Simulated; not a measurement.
## Electronic structure of FeS in real space

Input

```
crystal:
  lattice:
    - [3.5657778703, 0.0, 0.0]
    - [0.0, 3.5657778703, 0.0]
    - [0.0, 0.0, 4.8653089093]
  atoms:
    - { symbol: Fe, position: [0.0, 0.0, 0.0] }
    - { symbol: Fe, position: [0.5, 0.5, 0.0] }
    - { symbol: S, position: [0.0, 0.5, 0.249134969] }
    - { symbol: S, position: [0.5, 0.0, 0.750865031] }
basis:
  ecutwfc: 420
kpoints:
  mp_grid: { grid: [12, 12, 10] }
  band_path:
    path:
      - [[0.0, 0.0, 0.0], [0.0, 0.5, 0.0], [0.5, 0.5, 0.0], [0.0, 0.0, 0.0], [0.0, 0.0, 0.5], [0.0, 0.5, 0.5], [0.5, 0.5, 0.5], [0.0, 0.0, 0.5]]
      - [[0.0, 0.5, 0.0], [0.0, 0.5, 0.5]]
      - [[0.5, 0.5, 0.0], [0.5, 0.5, 0.5]]
    npoints: 14
hamiltonian:
  xc: lda
scf:
  occupations: { method: gaussian, width: 0.1 }
  n_extra_bands: 10
output:
  forces: true
  stress: true
  eigenvalues: true
  populations: true
  dos: { projected: true, de: 0.02, nscf_kmesh: { grid: [18, 18, 15] } }
  bader: true
  write_density: true
  write_potential: true
  elf: true
  volumetric_format: npy
```

Launched as:

```sh
dft run input.yaml --threads 1 --pin off --max-ram 2560MiB --backend cpu --events-out ev --progress --plain --runs-dir out
```

Below, planes, directions and counts refer to the conventional cell (a = 3.57 Å, b = 3.57 Å, c = 4.87 Å, α = 90.00°, β = 90.00°, γ = 90.00°).

Space group P4/nmm; not relaxed (largest force 0.7 eV/Å); computed pressure about −6 GPa in this cell; computed without spin polarisation.

The calculation used an electronic-structure code, DFT LDA, scalar-relativistic, plane waves, PAW.

Core electrons are frozen (PAW), and the valence fields are smoothed inside the atomic spheres.

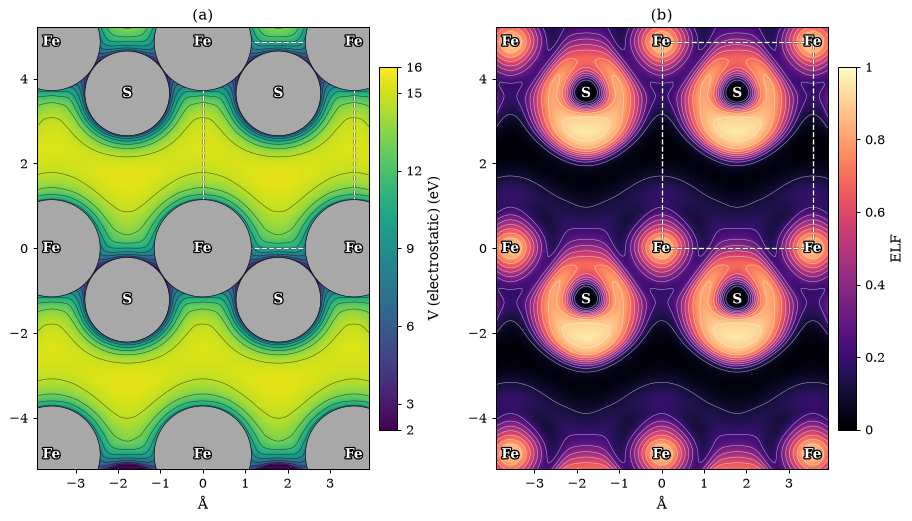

Figure 1. (a) electrostatic potential energy of an electron; (b) ELF on the (100) plane of the conventional cell. Grey discs cover the atomic cores in the potential map.

Describe what can be read from this map.

Atoms in the plane: Fe and S.
Fe–S (2.16 Å): the ELF peaks at about 0.80 in the valence shell of S, 0.8 Å from its nucleus, and is about 0.45 at the midpoint.
The features right at Fe lie inside the PAW spheres, where the map follows smoothed inner orbitals and isn't to be read closely.
Outside the cores the potential energy rises away from the atoms and is highest about 2.0 Å from the nearest atoms; its zero is arbitrary.

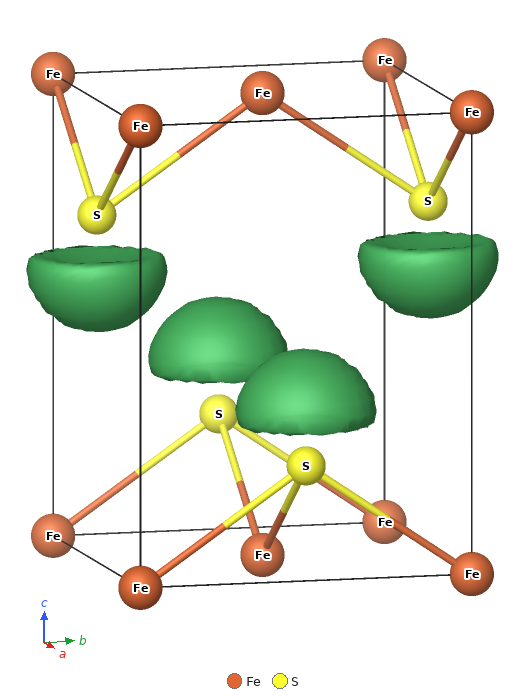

Figure 2. Isosurface of the ELF at 0.85 (green), seen at an oblique angle. Only the valence region is drawn (cores and ρ < 0.01 e/Å³ removed). Sticks mark near contacts.

Identify the bonds, lone pairs and shells in this picture.

At this value the surface marks out two lobes on S, pointing away from the bonds (lone pairs), counted in one cell of 4 atoms. Regions shared between cells count once.

Does the calculation give a band gap?

It has no gap at the Fermi level in this calculation; for some compounds with open d or f shells that is a failure of the functional, or of the magnetic order tried, and not a property.

How much charge does the calculation move between the atoms?

Electrons move from Fe towards S. Bader charges: Fe +0.50 and S −0.50 e.

Cost: the LDA single point behind this (4 atoms in its input) needed 66 s (wall time) on one thread of Intel Xeon Platinum 8488C (Sapphire Rapids). The host was shared, so the time is rough. The program was a development build.
